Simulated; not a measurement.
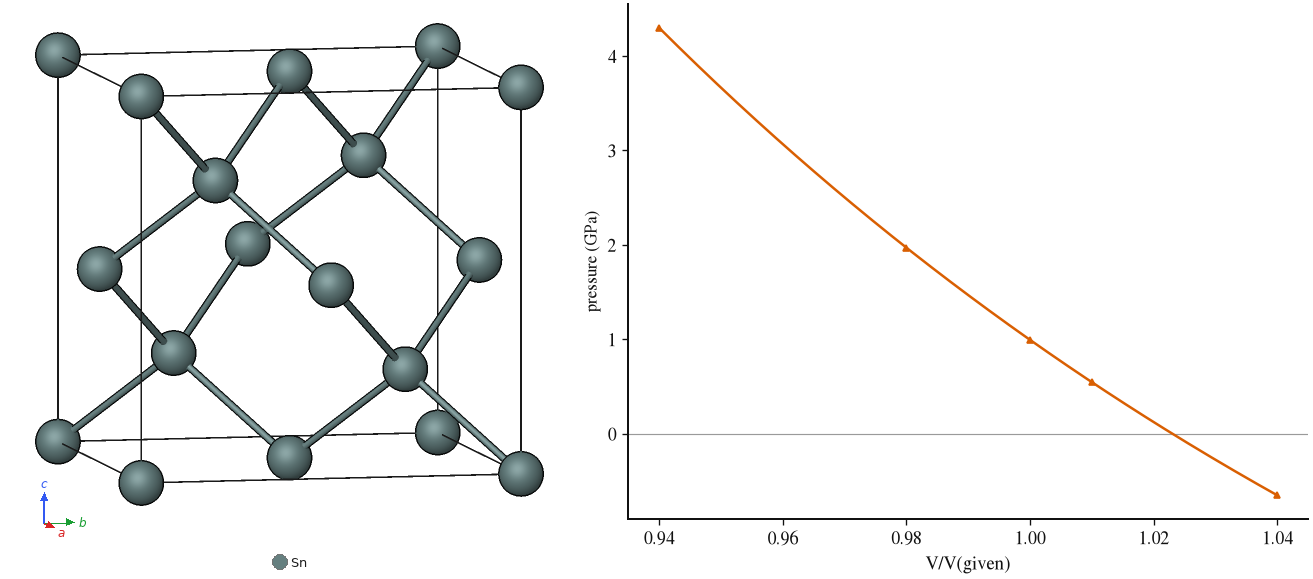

Caption: Pressure against V/V(given) for Sn, space group Fd-3m (No. 227). The conventional cell is drawn beside the plot.

V(given) is 34.19 Å³/atom.

The pressure falls from 4.301 GPa at V/V(given) 0.94 to −0.653 GPa at 1.04, and changes sign near 1.02. The volume at zero pressure from a fit of the pressures is 35 Å³/atom. The bulk modulus from that fit is 41.2 GPa.

How it was computed, with an electronic-structure code: periodic Kohn-Sham DFT of a crystal at fixed atoms, scaled to the stated factor times the given cell; pressure positive in compression. Level: PBEsol.

| setting | value |
| --- | --- |
| method | frozen-core PAW |
| relativity | scalar |
| k mesh | 11×11×11 |
| occupations | Fermi–Dirac |
| smearing width | 0.05 eV |
| wave cutoff | 420 eV |
| PAW set | soft_2 |

Cell as given: a = 4.590 Å, b = 4.590 Å, c = 4.590 Å, α = 60.00°, β = 60.00°, γ = 60.00°; 2 atoms.

Limits of the calculation: PAW files made with PBE.

Input of one of the runs behind the figure:
```
crystal:
  lattice:
    - [0.0, 3.2456, 3.2456]
    - [3.2456, 0.0, 3.2456]
    - [3.2456, 3.2456, 0.0]
  atoms:
    - { symbol: Sn, position: [0.5, 0.5, 0.5] }
    - { symbol: Sn, position: [0.75, 0.75, 0.75] }
kpoints:
  mp_grid: { grid: [11, 11, 11] }
  band_path:
    path:
      - [0.0, 0.0, 0.0]
      - [0.5, 0.0, 0.5]
      - [0.625, 0.25, 0.625]
      - [0.375, 0.375, 0.75]
      - [0.0, 0.0, 0.0]
      - [0.5, 0.5, 0.5]
      - [0.5, 0.25, 0.75]
      - [0.5, 0.0, 0.5]
    npoints: 14
scf:
  occupations: { method: fermi_dirac, width: 0.05 }
hamiltonian:
  xc: pbesol
  pseudopotentials: { kind: paw }
output:
  forces: true
  stress: true
  eigenvalues: true
  efg: { contact_densities: true }
  populations: true
  bader: true
  dos: { projected: true, de: 0.2, e_range: [-14, 8] }
  write_density: true
  write_potential: true
  elf: true
  volumetric_format: npy
```

Command:
```bash
dft run input.yaml --threads 1 --pin off --max-ram 3072MiB --backend cpu --events-out ev --progress --plain --runs-dir out
```

Time and hardware: 5 timed runs behind this (inputs of 2 atoms) took 2.6 to 16 s of wall time each (median 3 s), on one thread of Intel Xeon 6975P-C (Granite Rapids). The hosts were shared with other jobs. The program was a development build.
